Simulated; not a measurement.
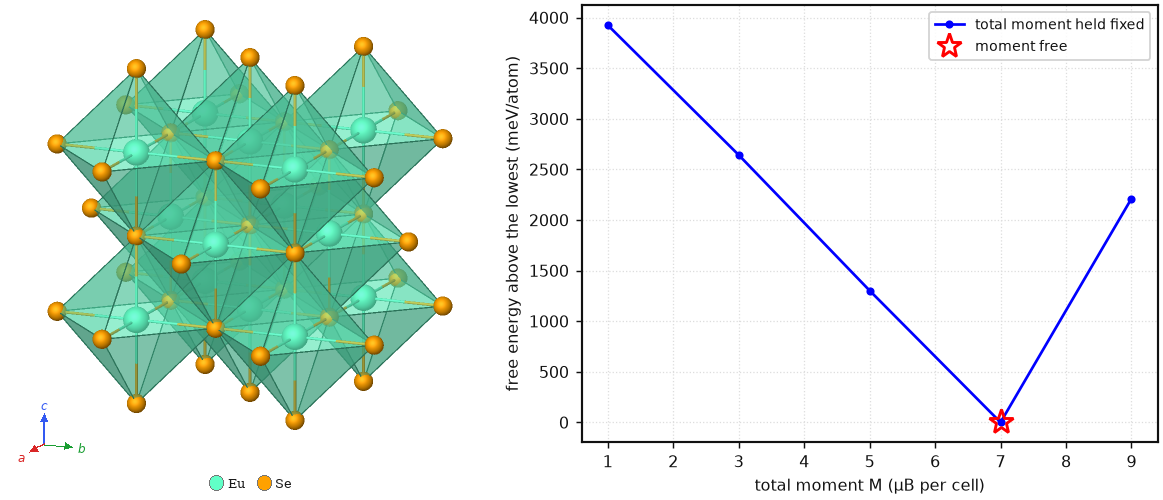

Beside the plot: the structure in its conventional cell.

Fixed-spin-moment scan.
EuSe (Fm-3m, 2 atoms in the cell); DFT, r2SCAN, PAW, plane waves, scalar-relativistic; cutoff 500 eV, 7×7×7 k-mesh, Fermi–Dirac smearing of 0.02 eV, collinear spins.

Which total moment is preferred in this cell?

Among the held moments the energy is lowest at M = 7 μB. The best free run ends at M = 7.0 μB, level with the bottom of the curve. Antiparallel orders weren't tried, and these are the states found from these starts; lower ones may exist.

Cost: 7 timed runs behind this (inputs of 2 atoms) needed 5.9 to 12 s of wall time each (median 8.9 s), on 2 threads (processor not recorded). The program was a development build.
